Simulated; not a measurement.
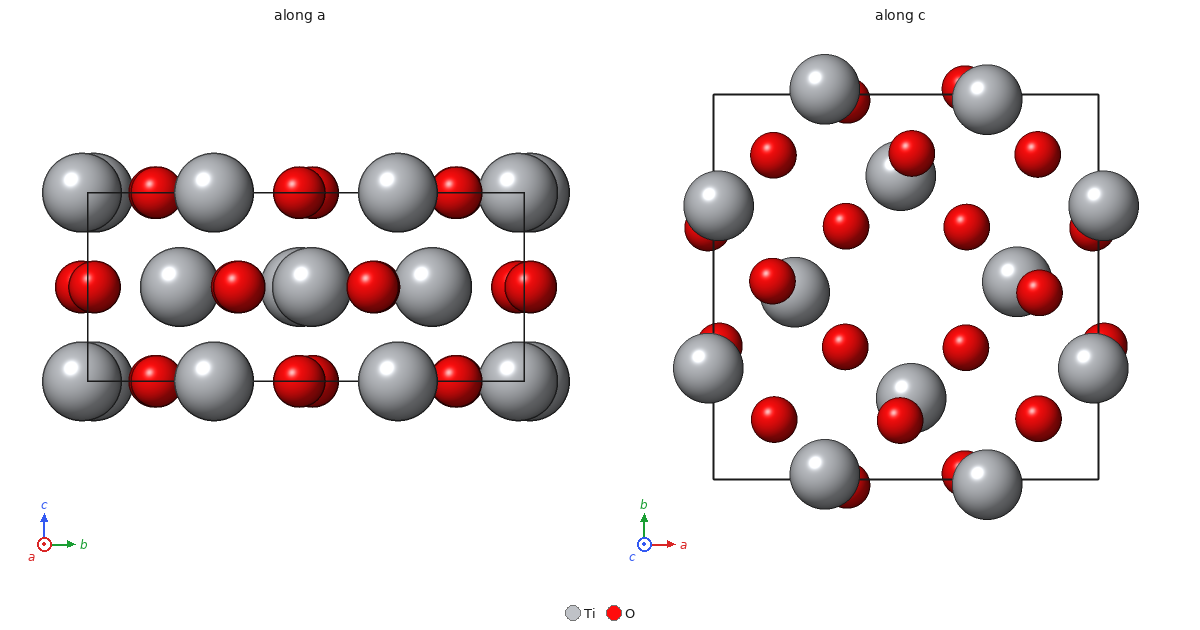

The figure gives a spheres-only picture of the atoms, viewed along the a axis and along the c axis. The conventional unit cell is outlined; an atom on or near a face, edge or corner is repeated at each equivalent position.

TiO₂, space group I4/m (No. 87), a = 9.05 Å, b = 9.05 Å, c = 3.91 Å, α = 90.00°, β = 90.00°, γ = 90.00°.

Computational set-up: DFT r2SCAN, scalar-relativistic, plane waves, PAW, a basis cut at 500 eV, k-points about 0.22 Å⁻¹ apart, Gaussian smearing of 0.02 eV, no spin polarisation.

Question: Is the electronic structure metallic or gapped?

Answer: A semiconductor at this level, with a gap of 2.56 eV.

Question: State the hydrostatic pressure.

Answer: The computed pressure is -16.7 GPa (stretched: it would shrink). The stress isn't hydrostatic: its largest component is 20.1 GPa in size.

The structure comes from a structure listed in the Materials Project. Later steps of the study changed the cell or its atoms. A calculation with the program used it as input.

At this level of theory the cell isn't at rest (stretched, at -17 GPa), so its distances can differ from those at equilibrium, the more so the softer the solid.

The run behind this (12 atoms in its input, 2 SCF iterations) took 47 s on 2 threads of Intel Xeon 6975P-C (Granite Rapids), with a peak memory of 1.4 GiB. The command was `dft run input.yaml --threads 2 --pin off --max-ram 5120MiB --backend cpu --events-out ev --progress --plain --runs-dir out`. The host was shared with other jobs. The program was a development build.
